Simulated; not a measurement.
Band-structure calculation of HfO$_{2}$ (part 1 of 2)

System: HfO$_{2}$ (Pca2₁, 12 atoms in the cell).
Method: DFT PBE, spin-orbit coupling, plane waves, PAW.

The structure derives from a Materials Project entry.

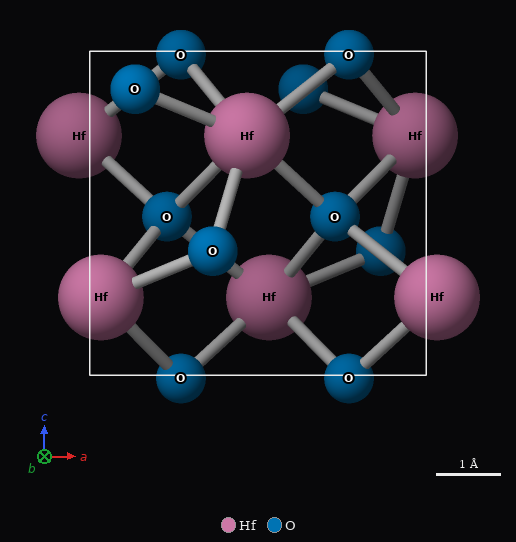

**Figure 1.** The structure (ball-and-stick view of the cell of the calculation, along the b axis). An atom can appear more than once, as a periodic image.

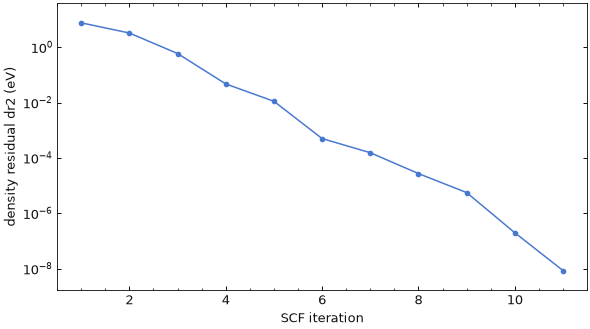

**Figure 2.** Convergence of the self-consistent field: density residual dr2 against the SCF iteration. The residual falls at every step.

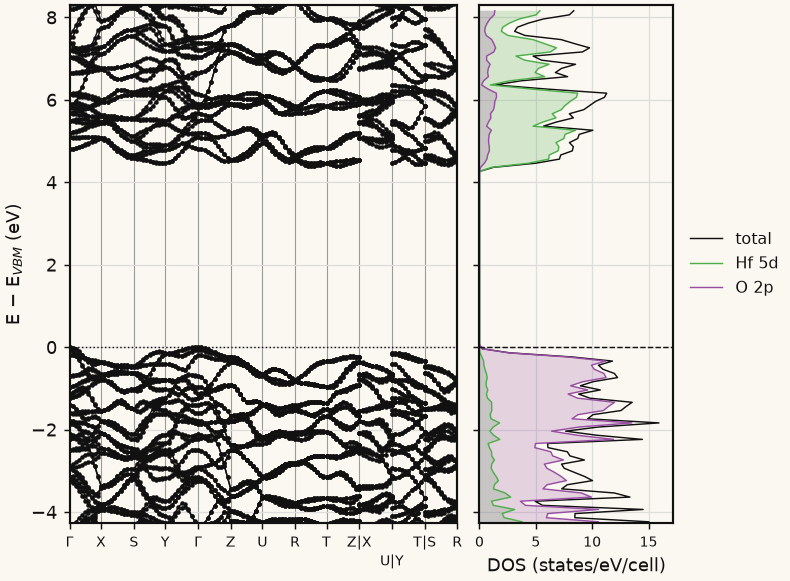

**Figure 3.** Band structure along Γ–X–S–Y–Γ–Z–U–R–T–Z|X–U|Y–T|S–R and density of states (projected on Löwdin-orthogonalised atomic shells), with energies from the valence-band top. There is a gap of 4.39 eV on this path, indirect, from Γ to between R and T.

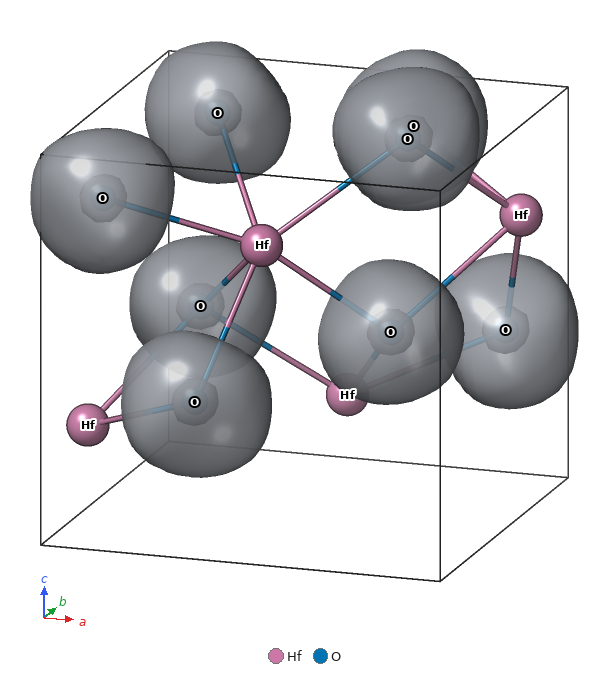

**Figure 4.** Isosurface of the electron localisation function at 0.6 (grey), seen slightly off an axis. Only the valence region is drawn (cores and ρ < 0.01 e/Å³ removed). Sticks mark near contacts. The outline is the cell set on symmetry axes. Profiles from the grid: Hf–O (2.04 Å): the ELF peaks at about 0.85 in the valence shell of O, 0.6 Å from its nucleus, and drops to about 0.20 between the two atoms. Hf–O (2.13 Å): the ELF peaks at about 0.85 in the valence shell of O, 0.6 Å from its nucleus, and drops to about 0.20 between the two atoms. The plotted fields are those of the smooth pseudo-waves, so they aren't physical inside the PAW spheres.

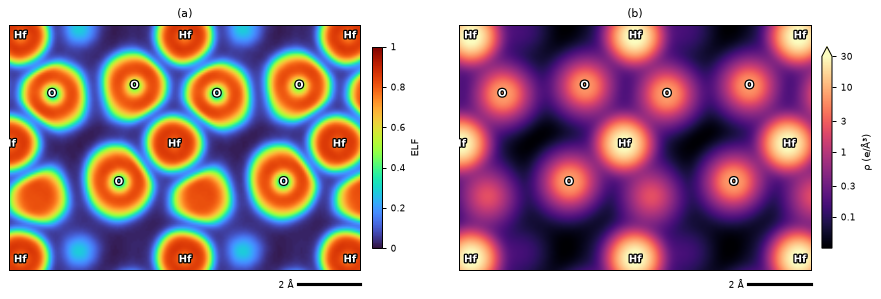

**Figure 5.** (a) ELF; (b) valence pseudo-density on the (011) plane of the conventional cell. The section cuts through Hf and O sites. Hf–O (2.13 Å): ρ at the midpoint is about 0.68 e/Å³; the ELF peaks at about 0.85 in the valence shell of O, 0.6 Å from its nucleus, and drops to about 0.20 between the two atoms. Hf–O (2.26 Å): the density is about 0.49 e/Å³ at the midpoint; the ELF peaks at about 0.85 in the valence shell of O, 0.6 Å from its nucleus, and drops to about 0.15 between the two atoms. Away from the nuclei the density in this plane falls to 0.03 e/Å³ at its lowest. The strong features right at Hf lie inside the PAW spheres (semicore, d or f shells) and say nothing about bonding.

These pictures come from the run below.

**Input file**
```yaml
crystal:
  lattice:
    - [5.2938029111, 0.0, 0.0]
    - [0.0, 5.0692310538, 0.0]
    - [0.0, 0.0, 5.1009634478]
  atoms:
    - { symbol: Hf, position: [0.0326151407, 0.2662882067, 0.2399856288] }
    - { symbol: Hf, position: [0.4673848593, 0.2662882067, 0.7399856288] }
    - { symbol: Hf, position: [0.5326151407, 0.7337117933, 0.2399856288] }
    - { symbol: Hf, position: [0.9673848593, 0.7337117933, 0.7399856288] }
    - { symbol: O, position: [0.3653937409, 0.0675958039, 0.3831527426] }
    - { symbol: O, position: [0.1346062591, 0.0675958039, 0.8831527426] }
    - { symbol: O, position: [0.7291834876, 0.4628122413, 0.4898616287] }
    - { symbol: O, position: [0.7708165124, 0.4628122413, 0.9898616287] }
    - { symbol: O, position: [0.2708165124, 0.5371877587, 0.9898616287] }
    - { symbol: O, position: [0.2291834876, 0.5371877587, 0.4898616287] }
    - { symbol: O, position: [0.8653937409, 0.9324041961, 0.3831527426] }
    - { symbol: O, position: [0.6346062591, 0.9324041961, 0.8831527426] }
basis:
  ecutwfc: 420
kpoints:
  mp_grid: { grid: [4, 6, 6] }
  band_path:
    path:
      - [[0.0, 0.0, 0.0], [0.5, 0.0, 0.0], [0.5, 0.5, 0.0], [0.0, 0.5, 0.0], [0.0, 0.0, 0.0], [0.0, 0.0, 0.5], [0.5, 0.0, 0.5], [0.5, 0.5, 0.5], [0.0, 0.5, 0.5], [0.0, 0.0, 0.5]]
      - [[0.5, 0.0, 0.0], [0.5, 0.0, 0.5]]
      - [[0.0, 0.5, 0.0], [0.0, 0.5, 0.5]]
      - [[0.5, 0.5, 0.0], [0.5, 0.5, 0.5]]
    npoints: 10
hamiltonian:
  xc: pbe
scf:
  occupations: { method: gaussian, width: 0.02 }
output:
  forces: true
  stress: true
  eigenvalues: true
  populations: true
  dos: { projected: true, de: 0.02 }
  bader: false
  write_density: true
  write_potential: true
  elf: true
  volumetric_format: npy
magnetization:
  noncollinear: true
  spin_orbit: true
```

Run as:
```bash
dft run input.yaml --threads 4 --pin off --max-ram 10240MiB --backend cpu --events-out ev --progress --plain --runs-dir out
```

**Output**
```
Engine: dft, x86_64-unknown-linux-gnu
Pseudopotentials: kind: paw_fr
Pseudopotential: Hf, paw_fr, valence charge 26, recommended cutoff 420 eV (normal), Hf.paw#standard-fr
Pseudopotential: O, paw_fr, valence charge 6, recommended cutoff 420 eV (normal), O.paw#standard-fr
Functional definition: PBE
  parameter kappa = 0.804
  parameter beta = 0.06672455060314922
  exchange = pbe_x(kappa = kappa, mu = beta*pi^2/3)
  correlation = pbe_c(beta = beta)
non-collinear run that drives no moment, with spin-orbit: no starting moment large enough to seed its density (crystal.atoms[].spin), no starting occupations that ask for one, no magnetisation constraint and no magnetic field, so the semilocal B_xc is pinned to zero
Crystal: 12 atoms, lattice volume = 136.887 Å³
Basis set: ecut = 420 eV, 2657 PW (Γ), exchange–correlation on 72×72×72 points (8 copies of the dense FFT grid, shifted against one another)
Bands: 184, of which v1, the nominal top of the filled ones, is band 152 counted from 1 (151 counted from 0)
Symmetry: 4 space group operations + 4 with time reversal
Magnetic group: BNS 29.100 (UNI 198), of the structure as read, at distance tolerance 5.2e-5 Å
k-points: 48 of 144 (time reversal used)
Projection manifold: j_resolved (fully-relativistic pseudo-atomic orbitals)
Non-local potential: Hf, projectors of the file, l = 0: 3, l = 1: 4, l = 2: 4, l = 3: 6
Non-local potential: O, projectors of the file, l = 0: 2, l = 1: 4, l = 2: 2
PAW form: soft (Blöchl's): semilocal exchange-correlation on the pseudo side does not see the compensation charge
PAW one-centre angular grid: Hf, 590 points (default); XC on 64 Gauss nodes
PAW one-centre angular grid: O, 110 points (default); XC on 64 Gauss nodes
Initial density: superposition of atomic densities (chi_scale 0.1, normalization cell, long waves kept (reshape's long-wave potential 0.01 eV rms))
Initial wavefunctions: pseudopotential atomic-orbital guess
Functional: x = pbe(κ = 0.804, μ = 0.2195149727645171), c = pbe(β = 0.06672455060314922)
SCF iter   1: F=—  HF=-67522.937171 eV  |F-HF|=—  |Δ(HF+E_count)|=         —  Δρ=8.31e-2  dr2=7.60e0  dr2_m=0.00e0 (ungated)  ethr=3.10e-3  |M|=0.00e0 ∫|m|=0.00e0 μB  |m|>n=0.0e0 m-floor=0.0e0 τ_xc=0.0e0  β_m=0.30  ⟨swp⟩=6.0  Hψ=36162  notcnv=0  defer=6
preconditioner: auto → Resta (q_TF=auto, 2.776 Å⁻¹)  ε∞=5.1  [insulator: Δε(μ)=3.336 eV  Ē_g=18.853 eV  σ=0.020 eV  W_gap=1.00  n_scr=56 (ndim 8)  ℏωp=38.1 eV  f_vac=0.000  D(μ)=0.00/eV (n_scr^D=0)  ε∞_Penn≈5.1]
spin=Noncollinear: Resta preconditioning applied to the charge; magnetization (m_x, m_y, m_z) channels mix plain (no charge-response kernel on spin).
SCF iter   2: F=—  HF=-67521.648062 eV  |F-HF|=—  |Δ(HF+E_count)|=    1.29e0  Δρ=5.39e-2  dr2=3.26e0  dr2_m=0.00e0 (ungated)  ethr=3.10e-3  |M|=0.00e0 ∫|m|=0.00e0 μB  |m|>n=0.0e0 m-floor=0.0e0 τ_xc=0.0e0  β_m=0.51  ⟨swp⟩=3.0  Hψ=16701  notcnv=0  defer=1196
SCF iter   3: F=—  HF=-67520.912934 eV  |F-HF|=—  |Δ(HF+E_count)|=   7.35e-1  Δρ=2.18e-2  dr2=5.91e-1  dr2_m=0.00e0 (ungated)  ethr=2.14e-3  |M|=0.00e0 ∫|m|=0.00e0 μB  |m|>n=0.0e0 m-floor=0.0e0 τ_xc=0.0e0  β_m=0.55  ⟨swp⟩=2.3  Hψ=11822  notcnv=0  defer=1196
SCF iter   4: F=—  HF=-67520.834822 eV  |F-HF|=—  |Δ(HF+E_count)|=   7.81e-2  Δρ=6.92e-3  dr2=4.71e-2  dr2_m=0.00e0 (ungated)  ethr=3.89e-4  |M|=0.00e0 ∫|m|=0.00e0 μB  |m|>n=0.0e0 m-floor=0.0e0 τ_xc=0.0e0  β_m=0.77  ⟨swp⟩=2.7  Hψ=15399  notcnv=0  defer=1196
SCF iter   5: F=—  HF=-67520.867023 eV  |F-HF|=—  |Δ(HF+E_count)|=   3.22e-2  Δρ=2.83e-3  dr2=1.11e-2  dr2_m=0.00e0 (ungated)  ethr=3.10e-5  |M|=0.00e0 ∫|m|=0.00e0 μB  |m|>n=0.0e0 m-floor=0.0e0 τ_xc=0.0e0  β_m=0.67  ⟨swp⟩=2.1  Hψ=13928  notcnv=0  defer=1202
SCF iter   6: F=—  HF=-67520.863552 eV  |F-HF|=—  |Δ(HF+E_count)|=   3.47e-3  Δρ=6.59e-4  dr2=4.99e-4  dr2_m=0.00e0 (ungated)  ethr=7.29e-6  |M|=0.00e0 ∫|m|=0.00e0 μB  |m|>n=0.0e0 m-floor=0.0e0 τ_xc=0.0e0  β_m=0.84  ⟨swp⟩=2.0  Hψ=15260  notcnv=0  defer=1202
SCF iter   7: F=—  HF=-67520.864721 eV  |F-HF|=—  |Δ(HF+E_count)|=   1.17e-3  Δρ=3.41e-4  dr2=1.54e-4  dr2_m=0.00e0 (ungated)  ethr=3.29e-7  |M|=0.00e0 ∫|m|=0.00e0 μB  |m|>n=0.0e0 m-floor=0.0e0 τ_xc=0.0e0  β_m=0.92  ⟨swp⟩=2.0  Hψ=15030  notcnv=0  defer=1202
SCF iter   8: F=—  HF=-67520.864857 eV  |F-HF|=—  |Δ(HF+E_count)|=   1.36e-4  Δρ=1.56e-4  dr2=2.71e-5  dr2_m=0.00e0 (ungated)  ethr=1.01e-7  |M|=0.00e0 ∫|m|=0.00e0 μB  |m|>n=0.0e0 m-floor=0.0e0 τ_xc=0.0e0  β_m=0.84  ⟨swp⟩=2.0  Hψ=14926  notcnv=0  defer=1202
SCF iter   9: F=—  HF=-67520.864991 eV  |F-HF|=—  |Δ(HF+E_count)|=   1.34e-4  Δρ=6.91e-5  dr2=5.58e-6  dr2_m=0.00e0 (ungated)  ethr=1.79e-8  |M|=0.00e0 ∫|m|=0.00e0 μB  |m|>n=0.0e0 m-floor=0.0e0 τ_xc=0.0e0  β_m=0.81  ⟨swp⟩=2.0  Hψ=14268  notcnv=0  defer=1202
SCF iter  10: F=—  HF=-67520.864992 eV  |F-HF|=—  |Δ(HF+E_count)|=   9.17e-7  Δρ=1.27e-5  dr2=1.97e-7  dr2_m=0.00e0 (ungated)  ethr=3.67e-9  |M|=0.00e0 ∫|m|=0.00e0 μB  |m|>n=0.0e0 m-floor=0.0e0 τ_xc=0.0e0  β_m=0.91  ⟨swp⟩=2.0  Hψ=13040  notcnv=0  defer=1202
SCF iter  11: F=-67520.864992 eV  HF=-67520.864992 eV  |F-HF|=5.25e-9  |Δ(HF+E_count)|=   2.27e-7  Δρ=2.49e-6  dr2=8.50e-9  dr2_m=0.00e0 (ungated)  ethr=6.58e-11  |M|=0.00e0 ∫|m|=0.00e0 μB  |m|>n=0.0e0 m-floor=0.0e0 τ_xc=0.0e0  ⟨swp⟩=14.0  Hψ=66166  notcnv=0
SCF 1 converged in 11 iterations: F = -67520.864992 eV  dr2 = 8.50e-9
  greatest PAW one-centre occupation: 0.999 electrons in one spin orbital (limit 2), on the Hf atom at site 3 (counted from 0), in its partial waves of l = 0
NSCF: frozen V_eff on 124 k-points
SCF converged after 11 iterations
Magnetization: |M| = 0.0000 μB,  M = (+0.0000, +0.0000, +0.0000) μB
Absolute magnetization: 0.0000 μB (∫|m|)
  site 0: m = (+0.0000, +0.0000, +0.0000) μB, |m| = 0.0000 μB  (R = 0.84 Å)
  site 1: m = (+0.0000, +0.0000, +0.0000) μB, |m| = 0.0000 μB  (R = 0.84 Å)
  site 2: m = (+0.0000, +0.0000, +0.0000) μB, |m| = 0.0000 μB  (R = 0.84 Å)
  site 3: m = (+0.0000, +0.0000, +0.0000) μB, |m| = 0.0000 μB  (R = 0.84 Å)
  site 4: m = (+0.0000, +0.0000, +0.0000) μB, |m| = 0.0000 μB  (R = 0.84 Å)
  site 5: m = (+0.0000, +0.0000, +0.0000) μB, |m| = 0.0000 μB  (R = 0.84 Å)
  site 6: m = (+0.0000, +0.0000, +0.0000) μB, |m| = 0.0000 μB  (R = 0.88 Å)
  site 7: m = (+0.0000, +0.0000, +0.0000) μB, |m| = 0.0000 μB  (R = 0.88 Å)
  site 8: m = (+0.0000, +0.0000, +0.0000) μB, |m| = 0.0000 μB  (R = 0.88 Å)
  site 9: m = (+0.0000, +0.0000, +0.0000) μB, |m| = 0.0000 μB  (R = 0.88 Å)
  site 10: m = (+0.0000, +0.0000, +0.0000) μB, |m| = 0.0000 μB  (R = 0.84 Å)
  site 11: m = (+0.0000, +0.0000, +0.0000) μB, |m| = 0.0000 μB  (R = 0.84 Å)
Free energy (F): -67520.864992 eV
Harris-Foulkes:  -67520.864992 eV  (|F-HF|=5.25e-9)
Internal energy: -67520.864992 eV  (E = F + TS)
E sigma→0 (E₀):  -67520.864992 eV
Fermi energy:    16.638112 eV
--- Per-component energies (eV) ---
  E_band       = 48.527261
  E_kinetic    = 3084.457284
  E_local      = -23824.075952  (includes V_loc(G=0)·N_el)
  E_nonlocal   = -4594.572245
  E_hartree    = 10890.442285
  E_xc         = -1788.706110
  E_vxc        = -1817.408987  (∫ρ·V_xc dr)
  E_paw        = -29045.674780  (= ΣΔE_a)
  E_vpaw       = 5419.221173  (= ΣTr[D̂ρ^β])
  E_aug_tail   = 0.019794  (compensation charges beyond the density's cutoff)
  E_ewald      = -22242.755268
  E_smearing   = -0.000000  (= −TS)
  E_closure    = 0.000000  (closes the sum)
  Σ components = -67520.864992   (vs F -67520.864992, Δ=0.00e0)
--- Forces (eV/Å), atoms counted from 1 ---
  atom   1  Hf     0.00190876    -0.00664585    -0.00062195
  atom   2  Hf    -0.00190876    -0.00664585    -0.00062195
  atom   3  Hf     0.00190876     0.00664585    -0.00062195
  atom   4  Hf    -0.00190876     0.00664585    -0.00062195
  atom   5  O      0.00273624    -0.00453358    -0.00127485
  atom   6  O     -0.00273624    -0.00453358    -0.00127485
  atom   7  O     -0.00655770     0.00176012     0.00188082
  atom   8  O      0.00655770     0.00176012     0.00188082
  atom   9  O      0.00655770    -0.00176012     0.00188082
  atom  10  O     -0.00655770    -0.00176012     0.00188082
  atom  11  O      0.00273624     0.00453358    -0.00127485
  atom  12  O     -0.00273624     0.00453358    -0.00127485
  max |Σ_I F_I| component: 6.39e-5 eV/Å
--- Stress (GPa, compression-positive) ---
       -0.229977      -0.000000      -0.000000
       -0.000000      -0.283446       0.000000
       -0.000000       0.000000      -0.219152
  P = ⅓ Tr σ = -0.2442 GPa (-2.442 kbar)
--- Band table (eV; the first three rows and the last of 48) ---
```

Run time: the PBE single point with spin-orbit coupling behind this (12 atoms in its input) took 5.4 min of wall time on 4 threads of Intel Xeon at 2.7 GHz, with a peak memory of 4.5 GiB. The host was shared, and the program was a development build.
